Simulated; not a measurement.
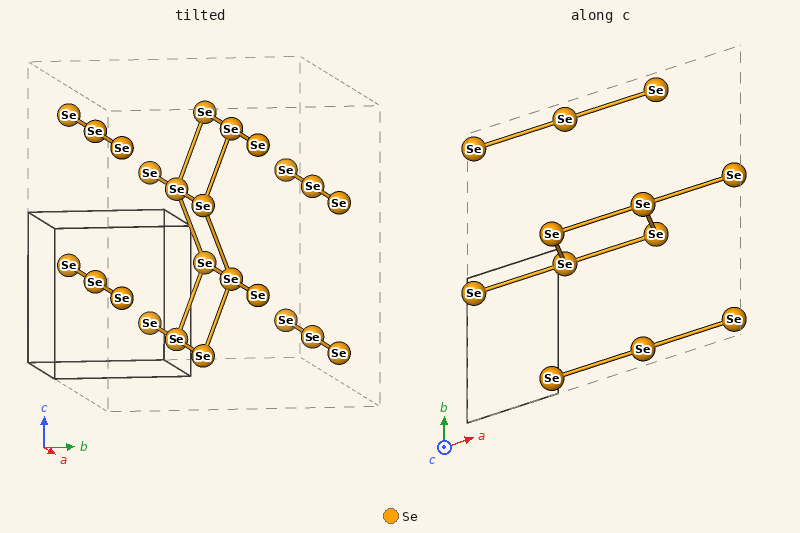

Shown here is a ball-and-stick view of the crystal, taken slightly off an axis and along the c axis. A block of 3×2×2 cells is shown, with one conventional unit cell in solid outline.

- The element is selenium.
- It takes space group P-1 (No. 2) on a primitive triclinic lattice.
- The cell holds two atoms.
- Se bonds to four Se.
- The contacts within bonding distance build Se layers parallel to (010).

The initial geometry was a structure listed in the Materials Project. The cell was then strained or its atoms displaced on purpose. It was run through an electronic-structure code as a DFT input.

The PBEsol single point behind this (2 atoms in its input) took 43 s of wall time on one thread (processor not recorded). The program was a development build.
